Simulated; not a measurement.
**Al₁₂Ga₁₂SeN₂₃ (charge +1): single-point calculation (part 2 of 2)**

Al₁₂Ga₁₂SeN₂₃ (defect cell, 48 atoms in the cell, total charge +1); DFT PBE, scalar-relativistic, plane waves, PAW, spin-polarised; cutoff 420 eV, 2×2×2 k-mesh, Gaussian smearing of 0.05 eV, collinear spins. The structure derives from a Materials Project entry.

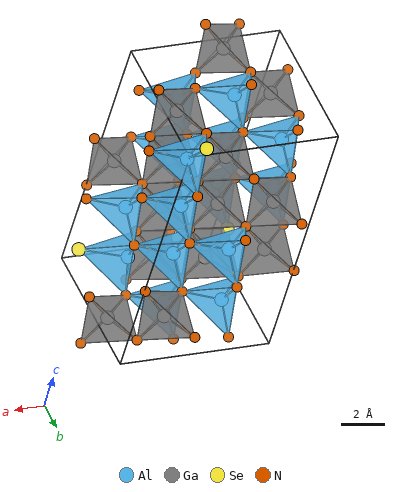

The input geometry (polyhedral view of the cell of the calculation, seen at an oblique angle; polyhedra are completed across the faces of the cell). An atom can appear more than once, as a periodic image.

**Output, continued**
```
  k-point 0 ↑: bands = ["-37.2494", "-37.2392", "-37.2357", "-37.2189", "-37.2176", "-6.8485", "-6.1384", "-6.1039", "-5.9956", "-5.9372", "-5.8855", "-5.7748", "-5.7648", "-5.6580", "-5.6459", "-5.6168", "-5.5905", "-5.5472", "-5.3685", "-5.3261", "-5.2849", "-5.2518", "-5.2025", "-5.1332", "-4.9567", "-4.9407", "-4.8395", "-4.8391", "-4.6486", "-4.4497", "-4.4459", "-4.3337", "-4.3248", "-4.2465", "-4.2438", "-4.2334", "-4.2233", "-4.1597", "-4.1419", "-4.1333",
      "-4.1216", "-4.1079", "-4.0987", "-4.0878", "-4.0691", "-4.0689", "-4.0579", "-4.0488", "-4.0454", "-4.0449", "-4.0215", "-4.0021", "-3.9986", "-3.9821", "-3.9703", "-3.9672", "-3.9598", "-3.9579", "-3.9501", "-3.9319", "-3.9250", "-3.9002", "-3.8869", "-3.8737", "-3.8655", "-3.8301", "-3.8203", "-3.8192", "-3.8109", "-3.7973", "-3.7865", "-3.7706", "-3.5196", "-3.4752", "-3.4731", "-3.3905", "-3.3643", "-3.3257", "-3.2894", "-3.2630",
      "-3.1942", "-3.1023", "-2.8174", "-2.7227", "-2.6535", "-2.6432", "-2.5966", "-2.3415", "-2.3164", "2.0691", "2.3324", "2.3327", "2.7442", "3.0231", "3.1463", "3.3537", "3.3937", "3.6728", "3.6952", "3.7339", "3.7507", "3.9163", "3.9835", "4.0552", "4.1056", "4.1752", "4.5093", "4.5879", "4.6708", "4.7045", "4.7841", "4.8444", "5.0268", "5.0527", "5.0624", "5.3478", "5.4184", "5.8230", "5.9735", "6.1298",
      "6.2029", "6.2348", "6.2409", "6.4453", "6.5539", "6.6841", "6.7452", "6.7578", "6.7709", "6.8389", "6.8521", "6.8659", "6.9659", "6.9966", "7.0335", "7.0341", "7.0857", "7.1086", "7.1661", "7.1734", "7.2614", "7.2629", "7.3109", "7.3269", "7.3590", "7.3877", "7.4370", "7.4909", "7.5394", "7.5446", "7.6445", "7.8445", "7.8835", "7.9050", "8.1290", "8.1555", "8.2091", "8.2725", "8.8504", "8.9561",
      "8.9567", "11.6476", "12.8204", "13.5324", "13.5807", "13.7713", "13.8224", "13.8829", "13.9871", "14.2984", "14.4568", "14.6105", "14.6256", "14.8374", "14.9911", "14.9948", "15.0913", "15.1549", "15.1703", "15.3621", "15.4021", "15.7333", "16.0017", "16.0495", "16.3496", "16.4474", "16.4925", "16.6615", "16.7594", "17.0005", "17.0552", "17.0906", "17.2646", "17.2858", "17.2925", "17.4074", "17.4427", "17.5484", "17.5787", "17.6850",
      "17.7470", "17.7623", "17.8743", "17.8781", "17.9763", "18.0659", "18.1925", "18.2826", "18.4339", "18.4667"]
  k-point 1 ↑: bands = ["-37.2494", "-37.2392", "-37.2357", "-37.2189", "-37.2176", "-6.6883", "-6.5457", "-6.0298", "-5.9869", "-5.9004", "-5.8045", "-5.7405", "-5.7199", "-5.6706", "-5.6562", "-5.6395", "-5.5832", "-5.5371", "-5.4227", "-5.3955", "-5.2951", "-5.1865", "-5.1108", "-5.0748", "-4.9725", "-4.9399", "-4.8726", "-4.8522", "-4.6577", "-4.4494", "-4.4457", "-4.3302", "-4.3255", "-4.2440", "-4.2410", "-4.2325", "-4.2186", "-4.1553", "-4.1425", "-4.1287",
      "-4.1262", "-4.1139", "-4.1072", "-4.0927", "-4.0846", "-4.0658", "-4.0569", "-4.0542", "-4.0505", "-4.0466", "-4.0411", "-4.0160", "-4.0136", "-4.0076", "-3.9931", "-3.9802", "-3.9674", "-3.9535", "-3.9527", "-3.9319", "-3.9257", "-3.8938", "-3.8715", "-3.8552", "-3.8502", "-3.8331", "-3.8246", "-3.8023", "-3.8008", "-3.7110", "-3.7090", "-3.5925", "-3.5713", "-3.5200", "-3.5021", "-3.4799", "-3.4087", "-3.3335", "-3.2448", "-3.1102",
      "-3.0617", "-3.0214", "-3.0011", "-2.8833", "-2.8749", "-2.5884", "-2.5246", "-2.3862", "-2.3772", "2.4033", "2.5887", "2.8359", "2.9623", "2.9688", "3.1012", "3.1203", "3.1531", "3.4097", "3.6182", "3.6190", "3.6664", "3.7632", "3.9160", "4.0362", "4.1526", "4.1723", "4.2580", "4.3060", "4.3506", "4.7670", "4.9234", "4.9477", "5.0018", "5.1183", "5.2028", "5.4312", "5.4870", "5.5733", "5.6718", "6.3777",
      "6.3854", "6.5534", "6.5729", "6.6454", "6.6837", "6.7139", "6.7554", "6.7824", "6.7935", "6.8226", "6.8801", "6.9130", "6.9293", "6.9553", "7.0355", "7.0443", "7.1254", "7.1600", "7.1908", "7.1918", "7.2201", "7.2837", "7.3224", "7.3328", "7.3883", "7.3913", "7.4174", "7.4682", "7.4775", "7.5425", "7.5436", "7.7318", "7.7580", "7.9116", "7.9213", "7.9678", "8.0344", "8.6709", "8.6894", "8.7561",
      "8.8034", "12.4205", "13.0301", "13.3577", "13.8541", "13.9770", "14.0771", "14.1392", "14.1609", "14.2105", "14.4143", "14.4394", "14.6198", "14.6401", "14.6972", "14.7202", "14.7416", "14.9140", "14.9684", "15.1409", "15.3069", "15.7336", "16.1153", "16.2037", "16.2643", "16.4515", "16.5538", "16.5621", "16.7696", "16.7903", "16.7924", "17.0098", "17.0296", "17.1530", "17.1677", "17.3853", "17.4393", "17.5989", "17.6691", "17.7083",
      "17.8288", "17.8436", "17.9123", "18.0409", "18.2150", "18.2461", "18.3444", "18.4288", "18.6430", "18.7153"]
  k-point 2 ↑: bands = ["-37.2494", "-37.2392", "-37.2357", "-37.2189", "-37.2176", "-6.5197", "-6.4013", "-6.1295", "-6.0927", "-5.9169", "-5.8556", "-5.7901", "-5.7599", "-5.6692", "-5.6472", "-5.6155", "-5.6118", "-5.5773", "-5.4725", "-5.3647", "-5.3384", "-5.1910", "-5.1245", "-5.1089", "-4.9465", "-4.9359", "-4.8755", "-4.8473", "-4.6827", "-4.4484", "-4.4463", "-4.3247", "-4.3198", "-4.2777", "-4.2402", "-4.2348", "-4.2320", "-4.1597", "-4.1469", "-4.1287",
      "-4.1209", "-4.1155", "-4.1141", "-4.0957", "-4.0846", "-4.0723", "-4.0604", "-4.0550", "-4.0473", "-4.0444", "-4.0343", "-4.0224", "-4.0117", "-4.0048", "-3.9907", "-3.9798", "-3.9742", "-3.9630", "-3.9524", "-3.9287", "-3.9255", "-3.8850", "-3.8830", "-3.8661", "-3.8535", "-3.8190", "-3.8175", "-3.8099", "-3.8084", "-3.7220", "-3.6717", "-3.6230", "-3.6176", "-3.4928", "-3.4804", "-3.4309", "-3.4113", "-3.3568", "-3.2789", "-3.2003",
      "-3.1415", "-2.8506", "-2.7917", "-2.7695", "-2.6741", "-2.5381", "-2.5221", "-2.4761", "-2.4477", "2.5559", "2.6844", "2.9095", "2.9312", "2.9778", "3.0658", "3.1693", "3.2079", "3.3347", "3.4092", "3.5577", "3.5906", "3.7112", "3.7879", "3.9152", "4.0122", "4.1233", "4.2117", "4.2539", "4.4101", "5.1700", "5.2039", "5.2197", "5.2530", "5.4432", "5.4675", "5.5128", "5.5921", "5.6327", "5.6729", "5.7695",
      "5.9573", "6.0331", "6.1020", "6.2668", "6.4063", "6.4474", "6.4834", "6.4881", "6.5509", "6.5800", "6.6201", "6.6499", "6.7537", "6.7983", "6.8588", "6.9578", "7.0535", "7.1184", "7.2403", "7.3255", "7.4122", "7.4342", "7.4938", "7.5278", "7.5781", "7.6497", "7.6711", "7.7373", "7.7575", "7.8175", "7.8293", "7.8872", "7.9920", "8.0900", "8.2061", "8.2277", "8.3875", "8.4173", "8.4629", "8.5962",
      "8.6290", "12.8978", "13.4369", "13.7698", "13.9141", "13.9805", "14.0076", "14.1219", "14.1573", "14.2931", "14.3091", "14.5225", "14.5958", "14.8062", "14.8820", "14.9674", "15.2015", "15.2544", "15.4171", "15.4750", "15.5753", "15.6962", "15.7476", "15.9197", "15.9367", "16.4276", "16.5286", "16.6716", "16.7625", "16.7992", "16.8813", "17.0356", "17.0559", "17.0737", "17.1734", "17.2268", "17.3001", "17.4143", "17.5681", "17.6018",
      "17.6421", "17.7401", "17.8706", "17.9099", "17.9292", "18.0321", "18.1555", "18.2674", "18.3094", "18.4882"]
  k-point 7 ↓: bands = ["-37.2494", "-37.2392", "-37.2357", "-37.2189", "-37.2176", "-6.3970", "-6.1723", "-6.1275", "-6.0997", "-5.9931", "-5.9036", "-5.8856", "-5.8506", "-5.7538", "-5.7064", "-5.6809", "-5.6067", "-5.5556", "-5.3699", "-5.3372", "-5.3367", "-5.2639", "-5.2119", "-5.0988", "-5.0114", "-4.9574", "-4.8139", "-4.7375", "-4.6326", "-4.4471", "-4.4467", "-4.3363", "-4.3199", "-4.2537", "-4.2384", "-4.2350", "-4.2271", "-4.1613", "-4.1481", "-4.1302",
      "-4.1211", "-4.1062", "-4.1053", "-4.0981", "-4.0731", "-4.0684", "-4.0549", "-4.0506", "-4.0494", "-4.0464", "-4.0229", "-4.0224", "-4.0017", "-3.9926", "-3.9880", "-3.9705", "-3.9691", "-3.9571", "-3.9473", "-3.9425", "-3.9246", "-3.9064", "-3.8879", "-3.8867", "-3.8697", "-3.8460", "-3.8344", "-3.8212", "-3.8210", "-3.8133", "-3.7954", "-3.7814", "-3.7752", "-3.5367", "-3.4302", "-3.3673", "-3.3645", "-3.3619", "-3.2949", "-3.2638",
      "-2.9110", "-2.8039", "-2.6959", "-2.6953", "-2.6415", "-2.5602", "-2.5503", "-2.2997", "-2.2778", "2.2275", "2.6135", "2.7291", "2.7866", "2.7979", "3.1012", "3.2758", "3.3994", "3.4175", "3.4698", "3.8384", "3.8551", "3.9931", "3.9960", "4.1072", "4.2353", "4.4823", "4.6222", "4.6908", "4.6999", "4.7110", "4.8610", "4.8778", "4.9438", "5.0103", "5.0209", "5.0581", "5.0853", "5.1239", "5.3107", "5.3551",
      "5.4030", "5.4978", "5.8218", "6.3555", "6.4035", "6.5282", "6.6913", "6.7674", "6.7742", "6.8125", "6.8323", "6.8939", "6.9162", "6.9837", "7.0270", "7.0657", "7.1127", "7.1842", "7.2630", "7.3346", "7.3904", "7.4217", "7.5752", "7.5952", "7.6441", "7.7463", "7.7802", "7.8187", "7.8684", "7.8737", "7.9564", "8.0679", "8.0761", "8.1229", "8.1628", "8.1869", "8.3376", "8.3752", "8.4392", "8.7266",
      "8.7325", "12.7580", "13.6505", "13.8586", "13.9339", "14.0330", "14.1752", "14.4122", "14.5324", "14.6466", "14.6750", "14.7858", "14.8509", "14.9586", "15.0408", "15.0810", "15.1954", "15.2941", "15.3959", "15.5498", "15.5798", "15.7222", "15.8791", "16.0060", "16.0948", "16.0974", "16.2693", "16.3360", "16.4045", "16.4918", "16.5608", "16.6153", "16.6714", "16.8138", "16.8734", "16.8924", "16.9547", "17.1798", "17.2018", "17.3875",
      "17.3947", "17.5102", "17.6760", "17.7070", "17.8116", "18.1649", "18.3395", "18.3541", "18.3691", "18.6542"]
--- Löwdin populations: 48 sites ---
  site symbol       q [e]    m [muB]
     0     Al      1.8907    -0.0000
     1     Al      1.9642    -0.0000
     2     Al      1.9737    -0.0000
     3     Al      1.8504    -0.0000
     4     Al      1.9642    -0.0000
     5     Al      1.8907    -0.0000
     6     Al      1.8701    -0.0000
     7     Al      1.8535    -0.0000
     8     Al      1.8732    -0.0000
     9     Al      1.8731    -0.0000
    10     Al      1.8702    -0.0000
    11     Al      1.8535    -0.0000
    12     Ga     12.3434    -0.0000
    13     Ga     12.2140     0.0000
    14     Ga     12.2272    -0.0000
    15     Ga     12.2185    -0.0000
    16     Ga     12.2263    -0.0000
    17     Ga     12.2160    -0.0000
    18     Ga     12.2243    -0.0000
    19     Ga     12.2243    -0.0000
    20     Ga     12.2263    -0.0000
    21     Ga     12.2160    -0.0000
    22     Ga     12.2185    -0.0000
    23     Ga     12.2272    -0.0000
    24     Se     16.1040     0.0000
    25      N      5.9336     0.0000
    26      N      5.9551     0.0000
    27      N      5.9461     0.0000
    28      N      5.9596     0.0000
    29      N      5.9515     0.0000
    30      N      5.9473     0.0000
    31      N      5.9473     0.0000
    32      N      5.9596     0.0000
    33      N      5.9514     0.0000
    34      N      5.9461     0.0000
    35      N      5.9551     0.0000
    36      N      5.8050     0.0000
    37      N      5.8199     0.0000
    38      N      5.8138     0.0000
    39      N      5.8068     0.0000
    40      N      5.8199     0.0000
    41      N      5.8050     0.0000
    42      N      5.8072     0.0000
    43      N      5.8096     0.0000
    44      N      5.8097     0.0000
    45      N      5.8097     0.0000
    46      N      5.8072     0.0000
    47      N      5.8096     0.0000
  spilling = 0.003759 (of n_electrons = 322.000000)
--- Bader charges: 48 sites ---
  site symbol  charge [e]  shift [e]    m [muB]
     0     Al      2.4327     0.0013     0.0000
     1     Al      2.4050     0.0013     0.0000
     2     Al      2.3870     0.0015     0.0000
     3     Al      2.4444     0.0013     0.0000
     4     Al      2.4049     0.0013     0.0000
     5     Al      2.4327     0.0013     0.0000
     6     Al      2.4417     0.0014     0.0000
     7     Al      2.4445     0.0013     0.0000
     8     Al      2.4406     0.0014     0.0000
     9     Al      2.4406     0.0014     0.0000
    10     Al      2.4416     0.0014     0.0000
    11     Al      2.4445     0.0013     0.0000
    12     Ga      1.4769     0.0116     0.0000
    13     Ga      1.5961     0.0116     0.0000
    14     Ga      1.5789     0.0130     0.0000
    15     Ga      1.5895     0.0132     0.0000
    16     Ga      1.5802     0.0133     0.0000
    17     Ga      1.5876     0.0130     0.0000
    18     Ga      1.5774     0.0129     0.0000
    19     Ga      1.5774     0.0130     0.0000
    20     Ga      1.5802     0.0133     0.0000
    21     Ga      1.5876     0.0130     0.0000
    22     Ga      1.5895     0.0132     0.0000
    23     Ga      1.5789     0.0130     0.0000
    24     Se     -1.4194     0.0014     0.0000
    25      N     -2.2031     0.0018     0.0000
    26      N     -2.2098     0.0018     0.0000
    27      N     -2.2171     0.0020     0.0000
    28      N     -2.2120     0.0020     0.0000
    29      N     -2.2045     0.0018     0.0000
    30      N     -2.2012     0.0019     0.0000
    31      N     -2.2012     0.0020     0.0000
    32      N     -2.2120     0.0020     0.0000
    33      N     -2.2045     0.0018     0.0000
    34      N     -2.2170     0.0020     0.0000
    35      N     -2.2098     0.0018     0.0000
    36      N     -1.7692     0.0100     0.0000
    37      N     -1.7965     0.0092     0.0000
    38      N     -1.8004     0.0092     0.0000
    39      N     -1.7570     0.0097     0.0000
    40      N     -1.7963     0.0092     0.0000
    41      N     -1.7692     0.0100     0.0000
    42      N     -1.7753     0.0098     0.0000
    43      N     -1.7760     0.0098     0.0000
    44      N     -1.7789     0.0099     0.0000
    45      N     -1.7788     0.0099     0.0000
    46      N     -1.7753     0.0098     0.0000
    47      N     -1.7760     0.0098     0.0000
  estimated error of the sums over rays = 5.0e-4 e
```

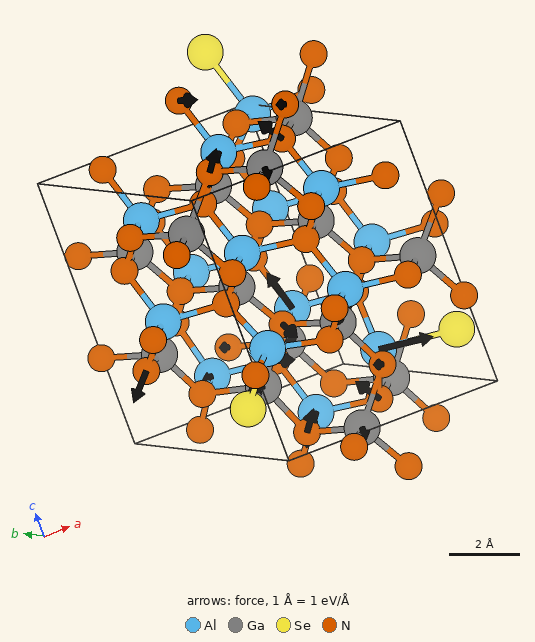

Forces on the atoms as black arrows (ball-and-stick view of the cell of the calculation, seen at an oblique angle; bonded neighbours outside the cell are drawn too); the smallest are left out. The largest act on Al3 (1.65 eV/Å); Al1, Al6 (1.32 eV/Å); N28, N35 (1.04 eV/Å); N37, N42 (0.77 eV/Å), among others. Atoms are counted from 1 in the order of the input and aren't labelled in the picture. The geometry is not a stationary point of this energy.

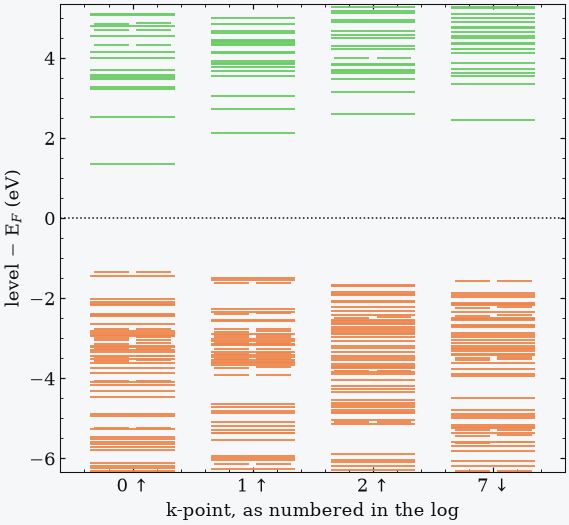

Kohn–Sham levels near the Fermi level (dotted) at the few k-points that the log prints; levels within 0.02 eV of each other stand side by side. Among these points the highest filled and lowest empty levels are 2.69 eV apart, which is the gap on the mesh.

Timing: the run behind this (48 atoms in its input) took 3.8 min (wall time) on 4 threads of Arm Neoverse V1, with a peak memory of 3.1 GiB. Launch command: `dft run input.yaml --threads 4 --pin off --max-ram 10240MiB --backend cpu --events-out ev --progress --plain --runs-dir out`. The host was shared, and the program was a development build.
